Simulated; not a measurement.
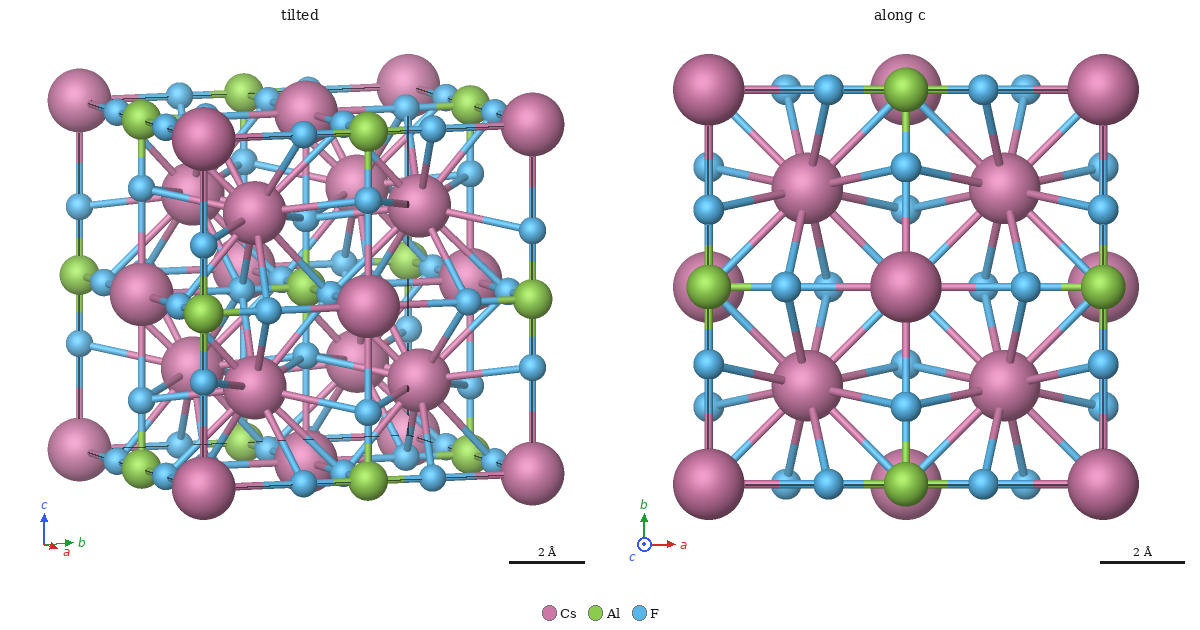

Shown here is a ball-and-stick view of the crystal, taken slightly off an axis and along the c axis. Thin lines show the conventional unit cell, with boundary atoms drawn in all their periodic places. Cell: a = 9.42 Å, b = 9.42 Å, c = 9.42 Å, α = 90.00°, β = 90.00°, γ = 90.00°.

The structure comes from a structure as deposited in the Crystallography Open Database, scaled to 103.4 % of the listed volume. The geometry was optimised with DFT, PAW plane waves, PBE.

> Explain the picture.

The structure is one of Cs3AlF6. It is face-centred cubic, space group Fm-3m (No. 225). Counting shared atoms by their share gives 12 Cs, 4 Al, 24 F, or 40 atoms. Al is surrounded by six F in an octahedral arrangement at about 1.8 Å. F is coordinated by five Cs and one Al in a distorted octahedral arrangement (about 2.9 to 3.4 Å to Cs, 1.8 Å to Al). Cs takes two kinds of site: 8c with twelve F at about 3.4 Å; 4a with six F in an octahedral arrangement at about 2.9 Å. With all bonds counted the structure is a three-dimensional framework. Leaving out the bonds to Cs, what remains is separate AlF6 groups.

Calculation details: unnamed code, DFT, PAW plane waves, PBE; E_cut = 420 eV, k-points about 0.23 Å⁻¹ apart, Fermi-Dirac smearing of 0.1 eV, no spin polarisation.

> Is it conducting or gapped at this level?

An insulator at this level, with a gap of 6.26 eV on the k-mesh.

> What are the atomic charges by Bader's partition?

Cs +0.91 e; Al +2.60 e; F -0.89 e.

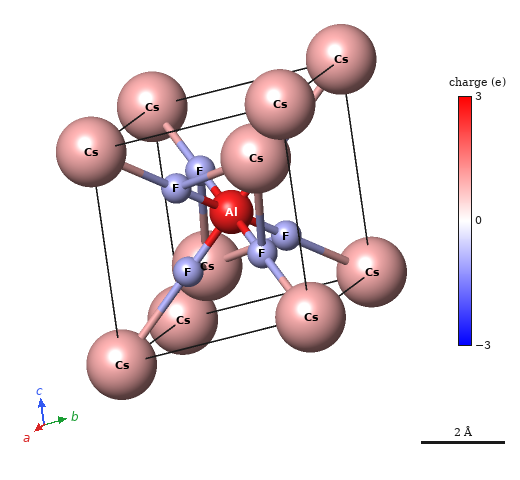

The atoms coloured by those charges. The run's cell of 10 atoms is drawn, so axes and origin can differ from the first picture.

> Is this an equilibrium geometry for the method given?

Yes. All forces vanish to within 0.01 eV/Å. The pressure is 0.0 GPa, close to zero.

Timing: the run behind this (10 atoms in its input) took 24 s (wall time) on 2 threads (processor not recorded). Launch command: `dft run input.yaml --threads 2 --pin off --max-ram 2560MiB --backend cpu --events-out ev --progress --plain --runs-dir out`. The program was a development build.
